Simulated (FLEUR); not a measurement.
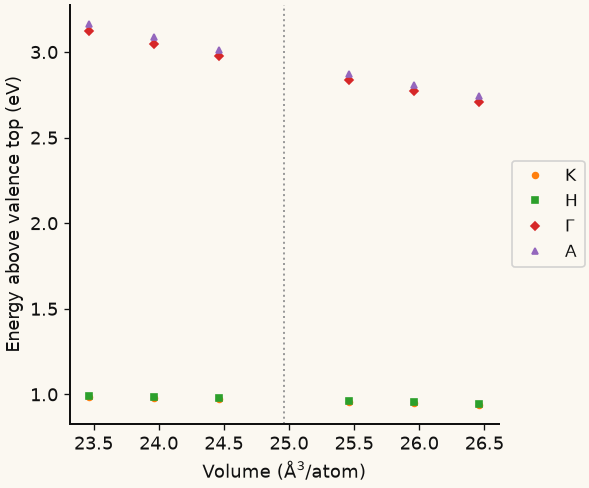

Lowest conduction level at each named k point, counted from the valence-band top at Γ. One run is left out (dotted line).

System: MoTe$_{2}$, space group P6_3/mmc, 6 atoms in the cell. The cell is scaled at fixed shape and fractional positions. At 24.96 Å³/atom, a = 3.518 Å, c = 13.974 Å (hexagonal axes). Computed with FLEUR MaX-R8.1 (later development tree): PBEsol, all-electron, no spin polarisation, no spin-orbit coupling, 9×9×2 k mesh, Fermi-Dirac smearing of 0.05 eV.

| volume | K (eV) | H (eV) | Γ (eV) | A (eV) |
| --- | --- | --- | --- | --- |
| 23.47 Å³/atom | 0.98 | 0.99 | 3.12 | 3.17 |
| 23.97 Å³/atom | 0.98 | 0.99 | 3.05 | 3.09 |
| 24.47 Å³/atom | 0.97 | 0.98 | 2.98 | 3.01 |
| 25.46 Å³/atom | 0.96 | 0.96 | 2.84 | 2.87 |
| 25.96 Å³/atom | 0.95 | 0.95 | 2.77 | 2.81 |
| 26.46 Å³/atom | 0.94 | 0.94 | 2.71 | 2.74 |

### What does the missing run, at 24.96 Å³/atom, give?

Fits through the other points against the logarithm of the volume give 0.96 eV at K, 0.97 eV at H, 2.91 eV at Γ and 2.94 eV at A (straight lines). The run itself gives 0.96, 0.97, 2.90 and 2.94 eV, within 0.01 eV of the estimates.

The smallest gap over all k points computed is 0.72, 0.73, 0.75, 0.76, 0.77, 0.78 and 0.79 eV in turn; it lies up to 0.26 eV under the lowest value plotted. Spin-orbit coupling is left out, which matters for Te and Mo. LDA, GGA and most meta-GGA functionals understate gaps. This functional lacks dispersion, which binds the layers, so the pressure across them comes out too large. A mesh with an odd division misses points of the zone boundary, where a smaller gap can lie.

Wall-clock times with 6 atoms in the input: PBEsol equation of state (6 runs), 83 s to 1.9 min each; PBEsol single point, 2 min. They ran on 4 MPI ranks of AMD EPYC 9R45 (Zen 5). Launch command: `inpgen -f crystal.txt -profile fastHighL; mpirun -n 4 fleur_MPI -pe_per_kpt 1`. This isn't a like-for-like benchmark. The hosts were shared with other jobs, which can slow a run.
